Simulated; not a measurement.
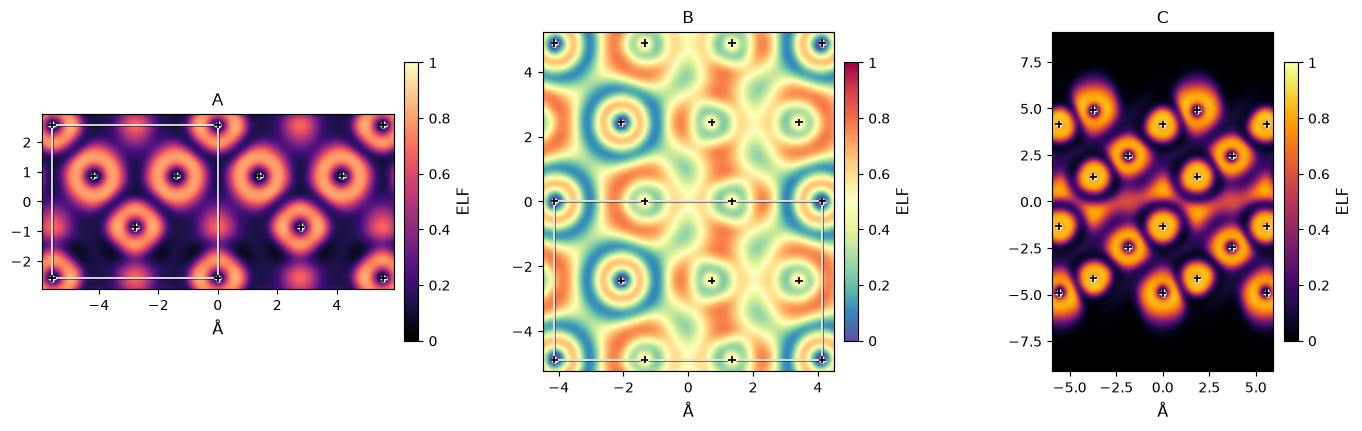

The ELF of 3 systems, each on a plane through atoms (crosses mark nuclei in the plane).

All numbers below come from DFT PBE, scalar-relativistic, plane waves, PAW.

System 1: NbN, the (110) plane of the conventional cell. Space group P6₃/mmc.

```xyz
4
Lattice="2.9833 0.0000 0.0000 -1.4917 2.5836 0.0000 0.0000 0.0000 5.5687" Properties=species:S:1:pos:R:3 pbc="T T T"
Nb    0.0000    1.7224    1.3922
Nb    1.4917    0.8612    4.1766
N     0.0000    0.0000    0.0000
N     0.0000    0.0000    2.7844
```

System 2: TiSi2, the (100) plane of the conventional cell. Space group C2/c; changed on purpose from its base cell (strain -0.0100 x Voigt [0, 0, 0, 0, 1, 0], atoms carried along); computed without spin polarisation.

```
Ti Si
1.0
    -4.80774    0.00000    0.02404
     0.00000   -8.27036    0.00000
     2.38247    0.00000    4.26758
Ti Si
4 8
Cartesian
  -1.8083 -7.2366 1.0789
  0.5956 -3.1014 1.0669
  1.7869 -5.1690 3.2007
  -0.6170 -1.0338 3.2127
  -1.8083 -4.4509 1.0789
  0.5956 -0.3158 1.0669
  0.5956 -5.8870 1.0669
  -1.8083 -1.7518 1.0789
  1.7869 -7.9546 3.2007
  -0.6170 -3.8194 3.2127
  -0.6170 -6.5185 3.2127
  1.7869 -2.3834 3.2007
```

System 3: HfN (slab), the (110) plane of the calculation cell, a cut from vacuum to vacuum. 

```xyz
8
Lattice="3.2255 0.0000 0.0000 -1.6128 2.7934 0.0000 0.0000 0.0000 25.3763" Properties=species:S:1:pos:R:3 pbc="T T T"
N     0.0000    1.8623    7.7715
Hf    1.6128    0.9311    8.5506
N     0.0000    0.0000   10.2320
Hf    0.0000    1.8623   11.3534
Hf    1.6128    0.9311   14.0230
N     0.0000    0.0000   15.1443
Hf    0.0000    1.8623   16.8258
N     1.6128    0.9311   17.6048
```

Match each panel to its system.

Panel A is system 1, NbN: the plane holds Nb and N. Nb–N (2.21 Å): the ELF peaks at about 0.80 in the valence shell of N, 0.7 Å from its nucleus, and is about 0.20 at the midpoint (no localised pair shows between them). Panel B is system 2, TiSi2: the plane holds Ti and Si. Si–Si (2.52 Å): the ELF peaks at about 0.80 between the atoms. Panel C is system 3, HfN: the plane holds N and Hf. Hf–N (2.02 Å): the ELF peaks at about 0.80 in the valence shell of N, 0.6 Å from its nucleus, and drops to about 0.25 between the two atoms: no localised pair shows between them.

Wall times: PBE single point (2 runs, 4 to 6 atoms), 6.5 to 36 s each; PBE relaxation (8 atoms), 1.9 min. They ran on one thread of AMD EPYC 9R45 (Zen 5). Launch command: `dft run input.yaml --threads 1 --pin off --max-ram 2560MiB --backend cpu --events-out ev --progress --plain --runs-dir out`. The times give a sense of scale, and aren't a controlled comparison. The hosts were shared, and the program was a development build.
